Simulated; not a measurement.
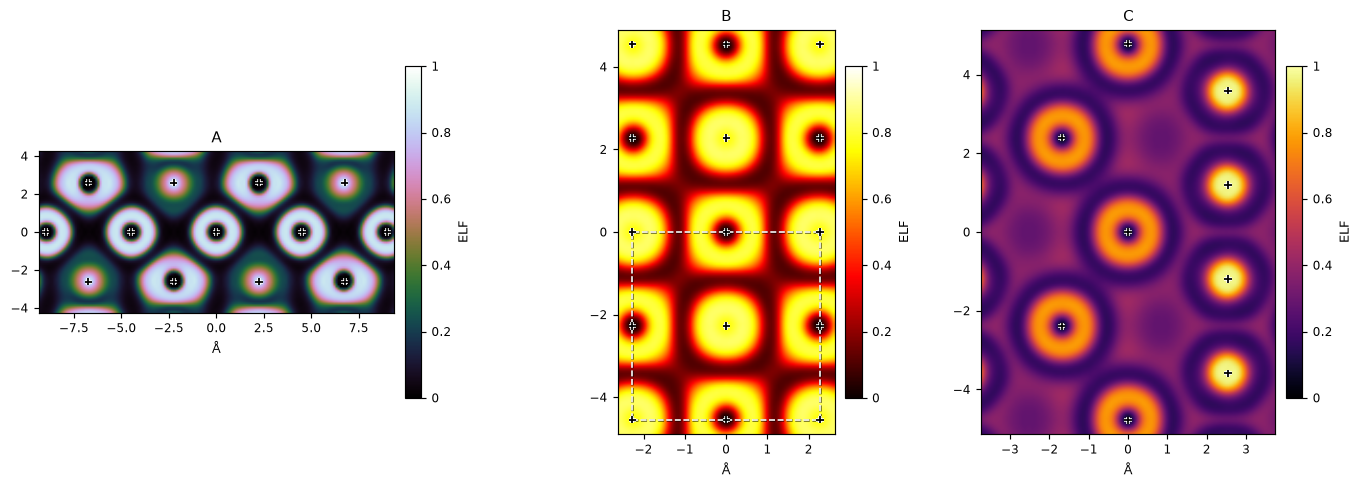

The ELF of 3 systems, each on a plane through atoms (crosses mark nuclei in the plane).

The calculation used DFT PBE, scalar-relativistic, plane waves, PAW.

System 1: HfN, the (001) plane of the conventional cell. Space group Fm-3m; computed without spin polarisation.

```xyz
8
Lattice="4.5478 0.0000 0.0000 0.0000 4.5478 0.0000 0.0000 0.0000 4.5478" Properties=species:S:1:pos:R:3 pbc="T T T"
Hf    0.0000    0.0000    0.0000
Hf    2.2739    2.2739    0.0000
Hf    2.2739    0.0000    2.2739
Hf    0.0000    2.2739    2.2739
N     2.2739    0.0000    0.0000
N     0.0000    2.2739    0.0000
N     0.0000    0.0000    2.2739
N     2.2739    2.2739    2.2739
```

System 2: NbCo2, the (110) plane of the conventional cell. Space group Fd-3m; computed pressure about −4 GPa in this cell; the program warned that a starting moment wasn't kept; spin-polarised.

System 3: BaAgP, the (11̄0) plane of the calculation cell. Space group P6₃/mmc.

```yaml
crystal:
  lattice:
    - [-4.51460, 0.00000, 0.00000]
    - [-2.25730, -3.90976, 0.00000]
    - [0.00000, 0.00000, 17.99723]
  atoms:
    - { symbol: Ba, position: [0.00000, 0.00000, 0.00000] }
    - { symbol: Ba, position: [0.00000, 0.00000, 0.50000] }
    - { symbol: Ba, position: [0.00000, 0.00000, 0.25000] }
    - { symbol: Ba, position: [0.00000, 0.00000, 0.75000] }
    - { symbol: Ag, position: [0.33333, 0.33333, 0.37500] }
    - { symbol: Ag, position: [0.33333, 0.33333, 0.87500] }
    - { symbol: Ag, position: [0.66667, 0.66667, 0.12500] }
    - { symbol: Ag, position: [0.66667, 0.66667, 0.62500] }
    - { symbol: P, position: [0.33333, 0.33333, 0.12500] }
    - { symbol: P, position: [0.33333, 0.33333, 0.62500] }
    - { symbol: P, position: [0.66667, 0.66667, 0.37500] }
    - { symbol: P, position: [0.66667, 0.66667, 0.87500] }
```

### Which map belongs to which system?

Panel A is system 3, BaAgP: the plane holds Ba, Ag and P. Ba–P (3.44 Å): the ELF peaks at about 0.80 in the valence shell of P, 0.9 Å from its nucleus, and drops to about 0.10 between the two atoms: no localised pair shows between them. Panel B is system 1, HfN: the plane holds Hf and N. Hf–N (2.27 Å): the ELF peaks at about 0.80 in the valence shell of N, 0.7 Å from its nucleus, and is about 0.15 at the midpoint: no shared electron pair shows on this line. Panel C is system 2, NbCo2: the plane holds Nb and Co. Co–Co (2.39 Å): the ELF is about 0.30 at the midpoint (no localised pair shows between them).

Wall time of the runs: PBE cell relaxation (2 atoms), 27 s on one thread; PBE single point (2 runs, 6 to 12 atoms), 26 to 63 s each on 1 to 2 threads. They ran on Arm Neoverse V2. Launch command of the longest: `dft run input.yaml --threads 1 --pin off --max-ram 2560MiB --backend cpu --events-out ev --progress --plain --runs-dir out`. This isn't a like-for-like benchmark. The hosts were shared with other jobs. The program was a development build.
